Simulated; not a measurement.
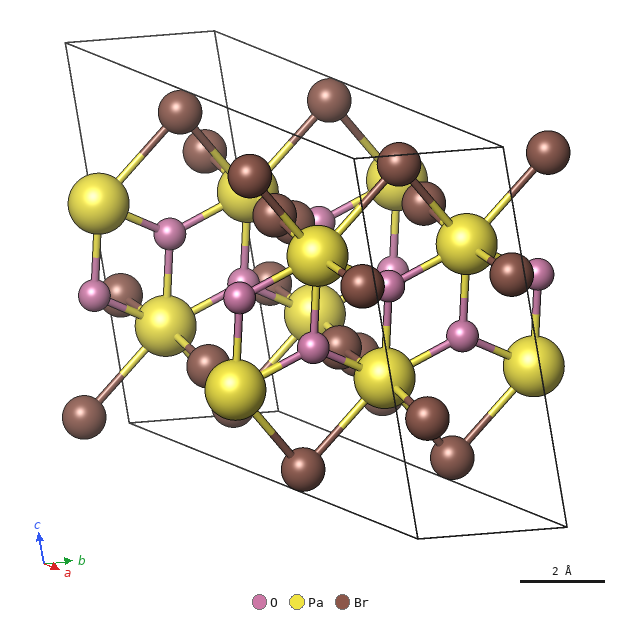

Crystal structure, ball-and-stick style, seen slightly off an axis. The edges of the conventional unit cell are marked. Bonded neighbours in the next cells are drawn too. Cell: a = 17.03 Å, b = 3.90 Å, c = 9.40 Å, α = 90.00°, β = 113.67°, γ = 90.00°.

Where the cell comes from: a structure as deposited in the Crystallography Open Database, scaled to 102.1 % of the listed volume. No relaxation was applied. It was run through an electronic-structure code as a DFT input.

Explain the picture.

The compound is PaBr₃O. It is base-centred monoclinic, space group C2/m (No. 12). The cell comprises 4 formula units: 4 Pa, 12 Br, 4 O. The O atoms are each bonded to three Pa in a distorted trigonal planar arrangement at about 2.2 to 2.3 Å. About every Pa there are four Br and three O (about 2.6 to 2.9 Å to Br, 2.2 to 2.3 Å to O). Br takes three kinds of site: 4i with one Pa at about 2.6 Å; 4i with two Pa in a bent arrangement at about 2.9 Å; 4i with one Pa at about 2.7 Å. The bonds build PaBr3O chains along [010].

Results below were computed with DFT, PAW plane waves, PBE0; the settings were an energy cutoff of 420 eV, k-points about 0.73 Å⁻¹ apart, Fermi-Dirac smearing of 0.1 eV, no spin polarisation.

What does the calculation say: metal or gapped?

An insulator at this level, with a gap of 3.94 eV on the k-mesh.

What does a Bader analysis give?

Pa +2.77 e; Br -0.56 to -0.47 e; O -1.23 e.

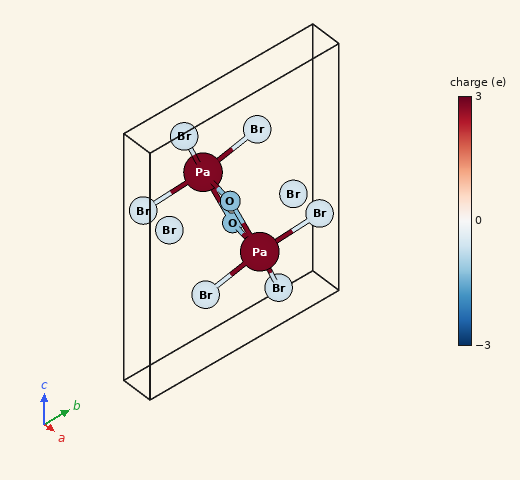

The atoms coloured by those charges. The run's cell of 10 atoms is drawn, so axes and origin can differ from the first picture.

Is this the optimised geometry for these settings?

No. The largest force is 0.87 eV/Å, on Pa. The pressure is 2.4 GPa, so the cell would expand. The stress isn't hydrostatic: its largest component is 3.6 GPa in size.

The run behind this (10 atoms in its input) took 72 s (wall time) on 2 threads (processor not recorded). The program was a development build.
